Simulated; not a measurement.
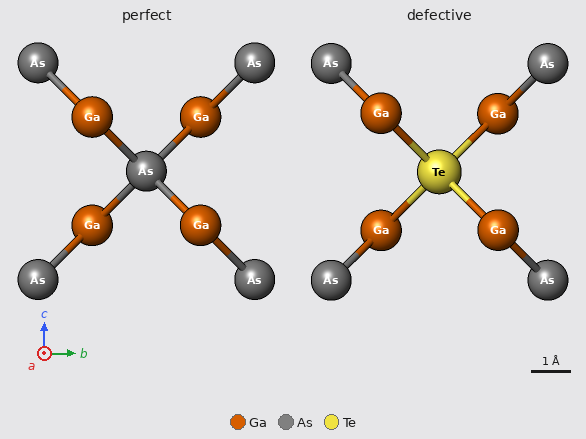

Left: perfect GaAs. Right: the same region with one point defect, after relaxing the atoms in a supercell of 16 sites. The picture is a ball-and-stick view of the atoms within 4.6 Å of one point, in a slice 4.2 Å thick across the line of sight, seen along the a axis.

Level of theory: DFT LDA, scalar-relativistic, plane waves, PAW. Settings: plane-wave cutoff 420 eV; k-point mesh 3 × 3 × 3; occupations gaussian; smearing width 0.02 eV; collinear spin. The cell is small and the k-mesh coarse, so the numbers are rough. The axes drawn are those of the host's conventional cell.

What kind of defect was made?

An arsenic atom is replaced by tellurium.

The charge state of the cell is 0.

How does the lattice respond?

In the host the As atom has 4 Ga at 2.43 Å; the Te atom ends with 4 Ga at 2.61 to 2.62 Å. Of the host's atoms, a gallium atom moves furthest from its site, by 0.20 Å.

Wall times with 16 atoms in the input, where recorded: LDA single point, 11 s; LDA relaxation, 5.6 min. They ran on 4 threads of Intel Xeon at 2.1 GHz (Emerald Rapids). This isn't a like-for-like benchmark. The machines were shared, and the program was a development build.
